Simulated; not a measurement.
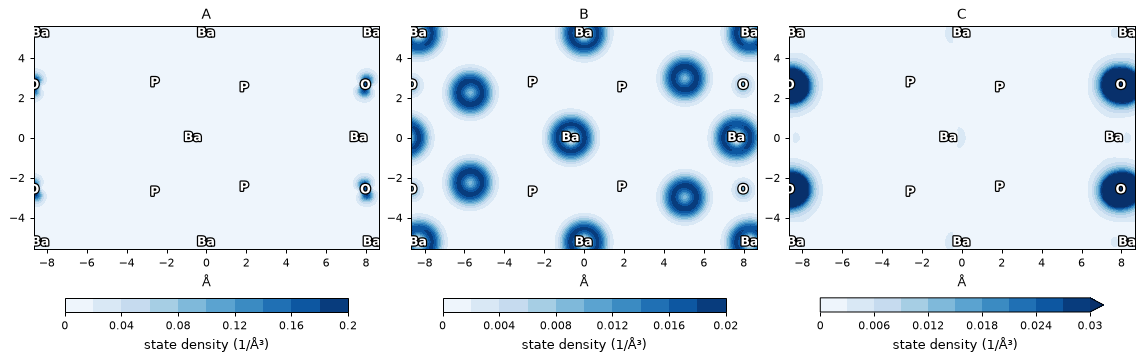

Ba₄P₂O: densities of the states in three energy windows, on the (101) plane of the conventional cell.

Space group Cmce. The cell comes from a database of computed structures, not from a measurement.

The calculation used an electronic-structure code, DFT PBE, scalar-relativistic, plane waves, PAW.

In a PAW calculation such maps are meaningful between the atoms, not at the nuclei.

```yaml
crystal:
  lattice:
    - [7.22701, 0.00000, 0.00000]
    - [0.00000, 16.61656, 0.00000]
    - [0.00000, 0.00000, 7.58963]
  atoms:
    - { symbol: Ba, position: [0.00000, 0.32355, 0.43373] }
    - { symbol: Ba, position: [0.50000, 0.82355, 0.43373] }
    - { symbol: Ba, position: [0.50000, 0.17645, 0.56627] }
    - { symbol: Ba, position: [0.00000, 0.67645, 0.56627] }
    - { symbol: Ba, position: [0.50000, 0.32355, 0.06627] }
    - { symbol: Ba, position: [0.00000, 0.82355, 0.06627] }
    - { symbol: Ba, position: [0.00000, 0.17645, 0.93373] }
    - { symbol: Ba, position: [0.50000, 0.67645, 0.93373] }
    - { symbol: Ba, position: [0.75000, 0.01986, 0.25000] }
    - { symbol: Ba, position: [0.25000, 0.51986, 0.25000] }
    - { symbol: Ba, position: [0.25000, 0.48014, 0.75000] }
    - { symbol: Ba, position: [0.75000, 0.98014, 0.75000] }
    - { symbol: Ba, position: [0.75000, 0.48014, 0.75000] }
    - { symbol: Ba, position: [0.25000, 0.98014, 0.75000] }
    - { symbol: Ba, position: [0.25000, 0.01986, 0.25000] }
    - { symbol: Ba, position: [0.75000, 0.51986, 0.25000] }
    - { symbol: P, position: [0.50000, 0.36517, 0.47736] }
    - { symbol: P, position: [0.00000, 0.86517, 0.47736] }
    - { symbol: P, position: [0.00000, 0.13483, 0.52264] }
    - { symbol: P, position: [0.50000, 0.63483, 0.52264] }
    - { symbol: P, position: [0.50000, 0.13483, 0.97736] }
    - { symbol: P, position: [0.00000, 0.63483, 0.97736] }
    - { symbol: P, position: [0.00000, 0.36517, 0.02264] }
    - { symbol: P, position: [0.50000, 0.86517, 0.02264] }
    - { symbol: O, position: [0.50000, 0.00000, 0.50000] }
    - { symbol: O, position: [0.00000, 0.50000, 0.50000] }
    - { symbol: O, position: [0.00000, 0.00000, 0.00000] }
    - { symbol: O, position: [0.50000, 0.50000, 0.00000] }
```

**The windows, about the valence-band maximum, are −13.2 to −11.5 eV, −3.2 to −2.1 eV and −2.1 to −1.1 eV. Which panel shows which?**

Panel A: −2.1 to −1.1 eV, the middle third of the upper valence band, mainly P 3p (50 %), O 2p (35 %) and Ba 6s (15 %).
Panel B: −13.2 to −11.5 eV, a separate group of bands, mainly Ba 5p (over 95 %).
Panel C: −3.2 to −2.1 eV, the lower third of the upper valence band, mainly O 2p (90 %).
The characters are Löwdin shares on a minimal set of atomic orbitals.

Run time: 29 s on 4 threads of Arm Neoverse N1, with other jobs on the host, peak memory 1.4 GiB.
